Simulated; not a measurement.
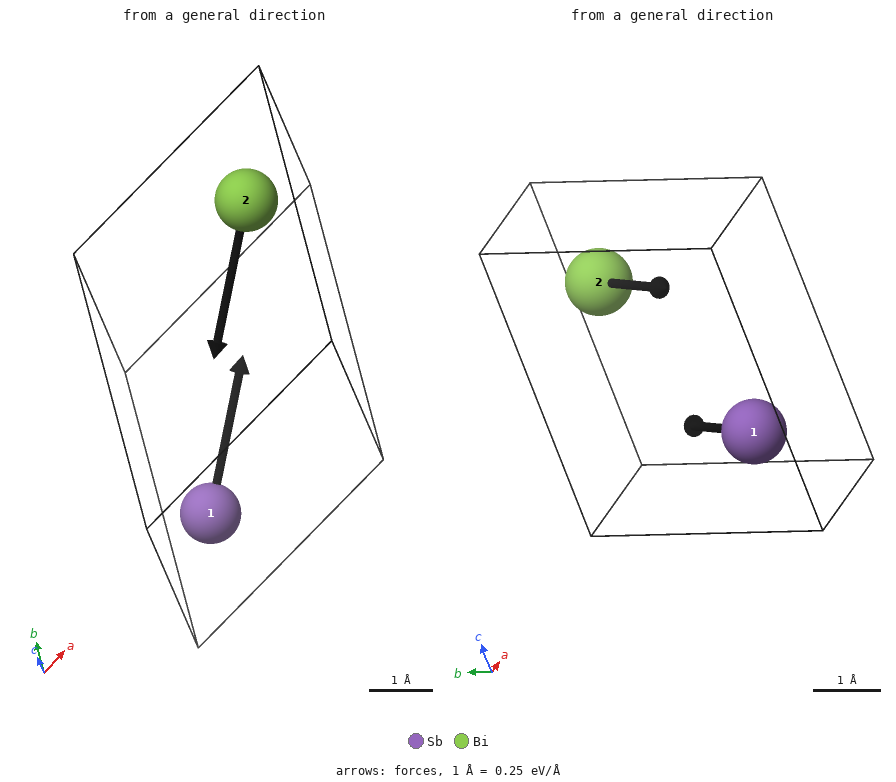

The figure gives a spheres-only picture of the atoms, viewed from two general directions. The box is the cell (the run's own, in a reduced setting); atoms on or close to its faces, edges and corners are drawn wherever they repeat. The arrows are the computed forces on the atoms.

System: BiSb. Results below were computed with DFT PBEsol, scalar-relativistic, plane waves, PAW; the settings were cutoff 420 eV, k-points about 0.14 Å⁻¹ apart, Gaussian smearing of 0.05 eV, no spin polarisation.

**Do the forces show a relaxed structure?**

No. The atoms still feel forces of up to about 0.54 eV/Å, far above a usual threshold of 0.01 to 0.03 eV/Å.

**Identify the atom with the maximum force.**

Sb1 and Bi2, about 0.54 eV/Å.

The cell started as a structure listed in the Materials Project. The cell was then strained or its atoms displaced on purpose. It went into a calculation with the program.

Cost: the PBEsol single point behind this (2 atoms in its input) took 71 s on one thread (processor not recorded). The program was a development build.
